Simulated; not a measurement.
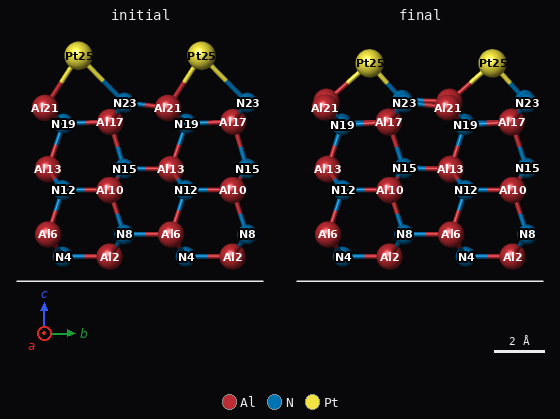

The structure of a slab of composition Al₁₂PtN₁₂ (cut from the P6_3mc phase) before (left) and after (right) a constrained relaxation, at one scale.

The picture is a ball-and-stick view of the 1 × 2 repeat of the cell, outlined in the plane, without the vacuum (origin shifted), seen along the a axis.

Case: Pt put near a hollow N-Al-N site. The slab is the (1 0 0) face of AlN with Pt on it. 12 atoms are held fixed.

All numbers below come from DFT PBE+D3(BJ), scalar-relativistic, plane waves, PAW. Set-up: plane-wave cutoff 420 eV; k-point mesh 5 × 6 × 1; occupations gaussian; smearing width 0.05 eV; collinear spin; dipole correction; atoms relaxed in a fixed cell; force threshold 0.02 eV/Å; at most 70 steps.

Q: Describe what moved and what it gained.

A: The run was cut off at its time limit before the relaxation converged, so the last structure is only a point on the way. The energy falls by 1.759 eV per cell of the calculation in 3 geometry steps. The largest force component left free by the constraints goes from 2.5 to 0.7 eV/Å. The largest move is that of the Pt atom, 0.57 Å at 57° to the normal (−c side). By element the largest moves are Pt 0.57 Å, Al 0.26 Å, N 0.16 Å. The cell doesn't change. Near-neighbour distances that change, for instance: N–Pt 2.724 → 2.011 Å, Al–Pt 2.578 → 2.368 Å, Al–N 1.770 → 1.923 Å, Al–N 1.949 → 1.875 Å. Among the angles between lasting bonds that change: N–Al–Pt 115.1° → 135.1°, Al–N–Al 101.3° → 112.0°, Al–N–Al 101.3° → 110.8°. The program noted that the starting moments weren't kept.

Limits of the set-up: the periodic images lie only 5.0 Å apart, so the values are limited by the cell's size.

Run time: the PBE+D3(BJ) relaxation behind this (25 atoms in its input) was stopped at its time limit after 17 min of wall time on 4 threads of Arm Neoverse V1, with a peak memory of 2.7 GiB. Command: `dft run input.yaml --threads 4 --pin off --max-ram 10240MiB --backend cpu --events-out ev --progress --plain --runs-dir out`. The host was shared, and the program was a development build.
